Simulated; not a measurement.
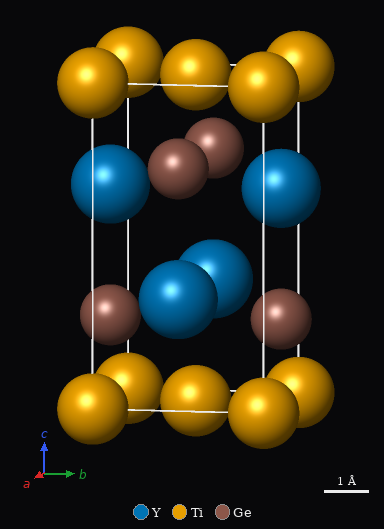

The figure gives a spheres-only picture of the atoms, viewed slightly off an axis. The conventional unit cell is outlined; an atom on or near a face, edge or corner is repeated at each equivalent position.

What is the chemical formula?

Answer. YTiGe. The cell holds 2 Y, 2 Ti, 2 Ge, counting shared atoms by their share.

Which of the Bravais lattices applies?

Answer. Primitive tetragonal.

What is the Hermann-Mauguin symbol of the space group?

Answer. P4/nmm (No. 129), with Y on 2c, Ti on 2a and Ge on 2c.

Name the structure type.

Answer. PbFCl type.

Starting structure: a structure as deposited in the Crystallography Open Database. Earlier steps of the study, as a rule a relaxation of our own, may have changed the cell and positions, so they can lie some per cent off the listed ones. It was run through an electronic-structure code as a DFT input.

At this level of theory the run's own cell isn't at rest (force components up to 0.6 eV/Å), so its distances can differ from those at equilibrium, the more so the softer the solid.

Run time: the PBE single point behind this (6 atoms in its input) took 8 s (wall time) on one thread of Arm Neoverse V1, with a peak memory of 0.42 GiB. Launch command: `dft run input.yaml --threads 1 --pin off --max-ram 2560MiB --backend cpu --events-out ev --progress --plain --runs-dir out`. The host was shared, and the program was a development build.
